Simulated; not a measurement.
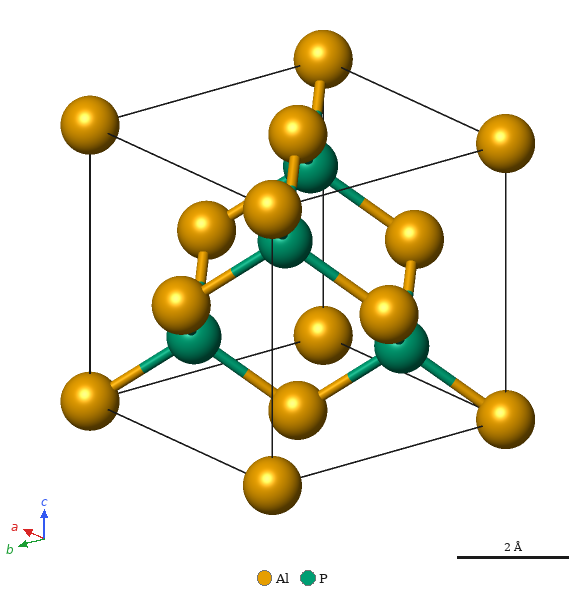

Drawn in the ball-and-stick manner and seen from a general direction. The lines enclose the conventional unit cell; boundary atoms appear with their images. Cell: a = 5.360 Å, b = 5.360 Å, c = 5.360 Å, α = 90.00°, β = 90.00°, γ = 90.00°.

What structure is drawn here?

- The stoichiometry is AlP.
- Space group: F-43m (No. 216). Lattice: face-centred cubic.
- The arrangement is known as zinc blende (sphalerite type).
- Cell content 4 Al, 4 P; Z = 4.
- Al is coordinated by four P in a tetrahedral arrangement at about 2.3 Å. The P atoms are each bonded to four Al in a tetrahedral arrangement at about 2.3 Å.
- The bonds build a three-dimensional framework.

Origin of the cell: a structure as deposited in the Crystallography Open Database. It was relaxed with the program, DFT PBE, scalar-relativistic, plane waves, PAW under a constraint or pressure on the cell, so some stress remains.

At this level of theory the cell isn't at rest (compressed, at 8 GPa), so its distances can differ from those at equilibrium, the more so the softer the solid.

Timing: the PBE cell relaxation behind this (2 atoms in its input) took 2.2 s on one thread of AMD EPYC 9R45 (Zen 5), with a peak memory of 0.36 GiB. The command was `dft run input.yaml --threads 1 --pin off --max-ram 3072MiB --backend cpu --events-out ev --progress --plain --runs-dir out`. The host was shared with other jobs. The program was a development build.
